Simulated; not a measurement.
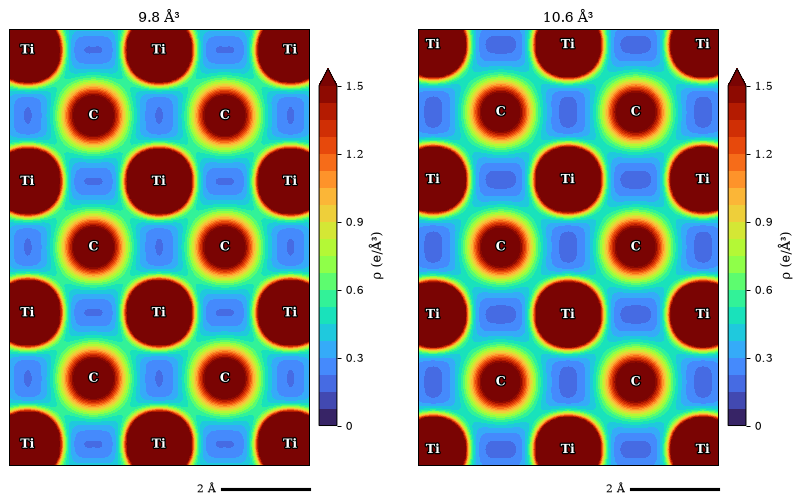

TiC. The valence electron density of cells scaled evenly to different volumes (given per atom above each panel), on the (011) plane of each (indices in the axes of the cell below), at one length scale and on one colour scale.

A structure from a database of computed crystals, not necessarily the ambient phase.

Theory: Kohn-Sham DFT of a periodic cell, PBEsol, built-in PAW.

The density is the valence pseudo-density of a PAW calculation; it isn't the true density close to the nuclei.

The largest cell:

```
Ti C
1.0
     0.00000    2.19422    2.19422
     2.19422    0.00000    2.19422
     2.19422    2.19422    0.00000
Ti C
1 1
Direct
  0.00000 0.00000 0.00000
  0.50000 0.50000 0.50000
```

| volume (Å³/atom) | Ti–C contact in the plane (Å) | ρ at its midpoint (e/Å³) | pressure (GPa) | 
| --- | --- | --- | --- |
| 9.75 | 2.136 | 0.542 | 4.0 | 
| 10.16 | 2.166 | ? | ? | 
| 10.56 | 2.194 | 0.486 | −15.4 | 

Question: Estimate the missing row, and compare with the calculation.

Answer: Over the known rows ln ρ falls by 1.88 per Å of Ti–C distance (the line through the two), which gives 0.512 e/Å³ at 2.166 Å; the calculation gives 0.512 e/Å³. For the pressure, a straight line in volume between the neighbouring rows gives −5.8 GPa; the calculation gives −6.7, lower because pressure rises ever faster on compression.

Wall-clock times with 2 atoms in the input: PBEsol single point (2 runs), 2.8 to 4.2 s each; PBEsol band structure, 5 s. They ran on one thread of Intel Xeon at 2.3 GHz. Launch command: `dft run input.yaml --threads 1 --pin off --max-ram 3584MiB --backend cpu --events-out ev --progress --plain --runs-dir out`. This isn't a like-for-like benchmark. The hosts were shared, so the times are rough. The program was a development build.
